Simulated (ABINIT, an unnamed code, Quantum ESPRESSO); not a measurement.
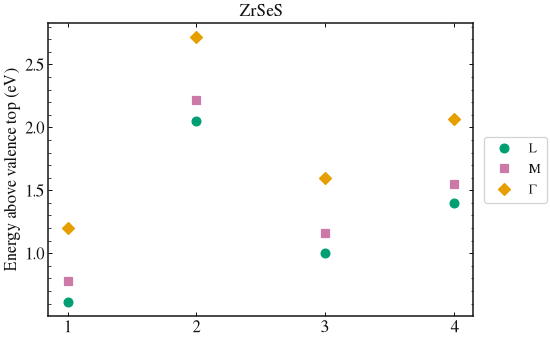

Lowest conduction level at each named k point, counted from the valence-band top at Γ, by several methods on one cell of ZrSeS, space group P3m1, 3 atoms in the cell; a = 3.750 Å, c = 6.235 Å (hexagonal axes). All runs are without spin-orbit coupling and carry no moments.

Question: Which column is which method? They are PBEsol, PBE0, HSE06 and r2SCAN.

Answer: 1 is PBEsol; 2 is PBE0; 3 is r2SCAN; 4 is HSE06.

| method | program | L (eV) | M (eV) | Γ (eV) |
| --- | --- | --- | --- | --- |
| PBEsol | ABINIT | 0.61 | 0.78 | 1.20 |
| r2SCAN | Quantum ESPRESSO | 1.00 | 1.16 | 1.60 |
| HSE06 | unnamed code | 1.40 | 1.55 | 2.07 |
| PBE0 | unnamed code | 2.05 | 2.22 | 2.72 |

Question: Do the methods agree on which of these conduction levels is lowest?

Answer: Yes: all put it at L.

Settings. PBEsol: PseudoDojo NC SR PBEsol v0.4.1 standard, 6×6×4 k mesh, 1170 eV cutoff, Fermi-Dirac smearing of 0.05 eV (ABINIT 10.8.3 (patched build)). r2SCAN: SG15 PBE 1.2, 6×6×4 k mesh, 952 eV cutoff, Fermi-Dirac smearing of 0.05 eV (Quantum ESPRESSO 7.5). HSE06: unnamed-code PAW, 6×6×4 k mesh, 420 eV cutoff, Fermi-Dirac smearing of 0.05 eV (unnamed code). PBE0: unnamed-code PAW, 6×6×4 k mesh, 420 eV cutoff, Fermi-Dirac smearing of 0.05 eV (unnamed code).

These are four of the 5 methods that were run on this cell. The runs come from different programs, which adds differences of its own. Spin-orbit coupling is left out, which matters for Se. The cell comes from a database of computed structures, and whether it is the stable form of this composition wasn't checked. LDA, GGA and most meta-GGA functionals understate gaps. HSE06 and PBE0: the k mesh is thin for exact exchange. HSE06 and PBE0: the PAW data sets were made with another functional. r2SCAN: the potentials were made for another functional.

Wall times with 3 atoms in the input: PBE0 band structure in the unnamed code, 74 s on one NVIDIA H100 GPU, with 2 threads; HSE06 band structure in the unnamed code, 81 s on one NVIDIA H100 GPU, with 2 threads. Each time covers all that its run computed. The hosts were shared, so the times are rough. The unnamed code was a development build.
